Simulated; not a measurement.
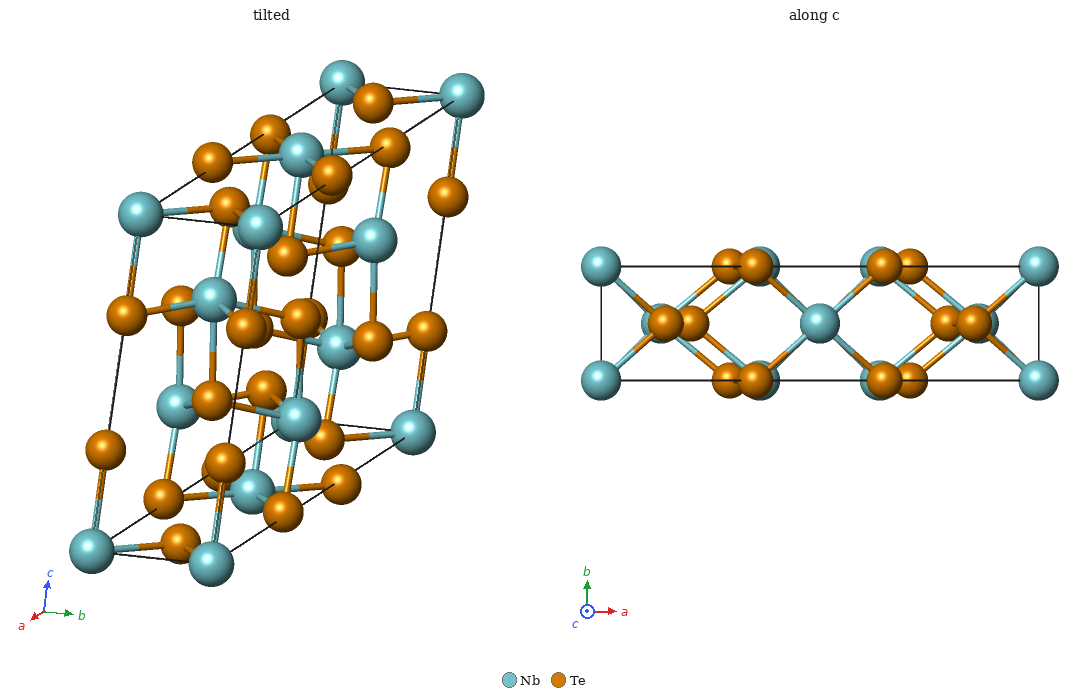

Crystal structure, ball-and-stick style, seen slightly off an axis and along the c axis. The parallelepiped is the conventional unit cell. Cell: a = 15.17 Å, b = 3.66 Å, c = 9.68 Å, α = 90.00°, β = 112.29°, γ = 90.00°.

The structure was taken from a structure as deposited in the Crystallography Open Database. Earlier steps of the study may have refined or changed the cell and positions. A calculation with the program used it as input.

**Give a description of the structure.**

It has the composition NbTe2. The atoms follow space group C2/m (No. 12); the Bravais lattice is base-centred monoclinic. The cell has 18 atoms, namely 6 Nb, 12 Te. Each Nb atom is coordinated by six Te at about 2.7 to 2.9 Å. Each Te atom is coordinated by three Nb in a trigonal pyramidal arrangement at about 2.7 to 2.9 Å. Some metal-metal contacts may not be counted. The contacts within bonding distance build NbTe2 layers parallel to (20-1).

Results below were computed with DFT PBE, scalar-relativistic, plane waves, PAW; the settings were E_cut = 420 eV, k-points about 0.18 Å⁻¹ apart, Gaussian smearing of 0.1 eV, no spin polarisation.

**How large a gap does the method give, if there is one?**

No gap: in this calculation bands cross the Fermi level.

**How are the electrons shared out in a Bader analysis?**

Nb +0.94 to +1.06 e; Te -0.54 to -0.46 e.

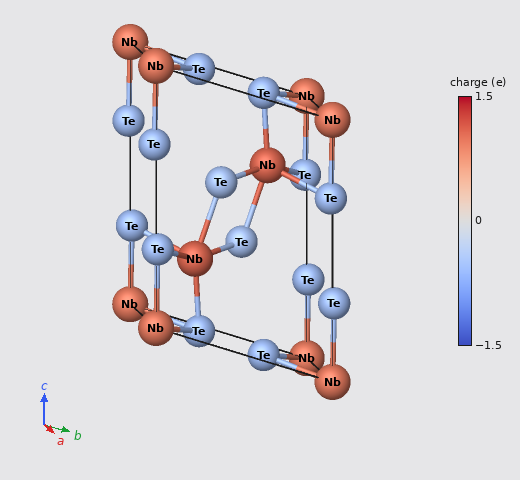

The atoms coloured by those charges. The run's cell of 9 atoms is drawn in a reduced setting, so axes and origin can differ from the first picture.

**Are forces and stress small enough to call this relaxed?**

Yes. The largest force is 0.01 eV/Å. The pressure is 0.0 GPa, close to zero.

Time and hardware: the PBE single point behind this (9 atoms in its input) took 3.3 min of wall time on one thread of AMD EPYC 9R45 (Zen 5), with a peak memory of 2.3 GiB. The command was `dft run input.yaml --threads 1 --pin off --max-ram 2560MiB --backend cpu --events-out ev --progress --plain --runs-dir out`. The host was shared with other jobs. The program was a development build.
